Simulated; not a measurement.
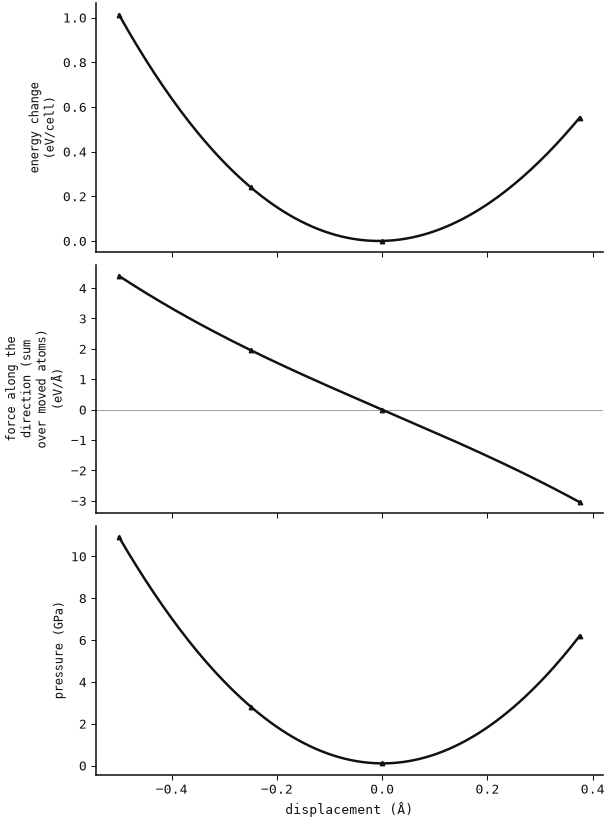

Plotted: energy change, force along the direction (sum over moved atoms) and pressure against displacement for TiCo₂, space group Fd-3m (No. 227).

Starting cell:
```xyz
6
Lattice="0.0000 3.2763 3.2763 3.2763 0.0000 3.2763 3.2763 3.2763 0.0000" Properties=species:S:1:pos:R:3 pbc="T T T"
Ti    3.2763    3.2763    3.2763
Ti    4.9145    4.9145    4.9145
Co    0.8191    0.8191    0.8191
Co    0.8191    2.4572    2.4572
Co    2.4572    2.4572    0.8191
Co    2.4572    0.8191    2.4572
```

Calculation: all atoms of one element of a crystal moved along a line, all else fixed, by plane-wave density functional theory with PAW datasets, free energies less that of the undisturbed cell, pressure positive in compression; scalar-relativistic. Level: PBEsol, no spin polarisation.

```tsv
setting	value
wave cutoff	420 eV
k mesh	12×12×12
occupations	Gaussian
smearing width	0.15 eV
k shift	(0, 0, 0) (mesh steps)
start	relaxed
moved element	Ti
direction	(0.3015, 0.3015, -0.9045) (Cartesian unit vector)
```

### Is the given structure stable along this path?

Yes: the energy rises on both sides of the starting structure, which is therefore a minimum along this path.

### Read off the course of the force along the direction (sum over moved atoms).

It falls from 4.40 eV/Å at displacement −0.500 Å to −3.04 eV/Å at 0.375 Å, and changes sign near 0.00 Å.

Keep in mind: no spin polarisation, a magnetic state may lie lower.

The computed values:

| displacement (Å) | energy change (eV/cell) | force along the direction (sum over moved atoms) (eV/Å) | pressure (GPa) |
| --- | --- | --- | --- |
| −0.500 | 1.01 | 4.40 | 10.9 |
| −0.250 | 0.24 | 1.96 | 2.8 |
| 0.000 | 0.00 | 0.00 | 0.1 |
| 0.375 | 0.55 | −3.04 | 6.2 |

Cost: 4 of the runs behind this (PBEsol single point; inputs of 6 atoms) needed 19 s to 4.8 min of wall time each, on one thread of Arm Neoverse V2. Launch command: `dft run input.yaml --threads 1 --pin off --max-ram 2560MiB --backend cpu --events-out ev --progress --plain --runs-dir out`. The hosts were shared, and the program was a development build.
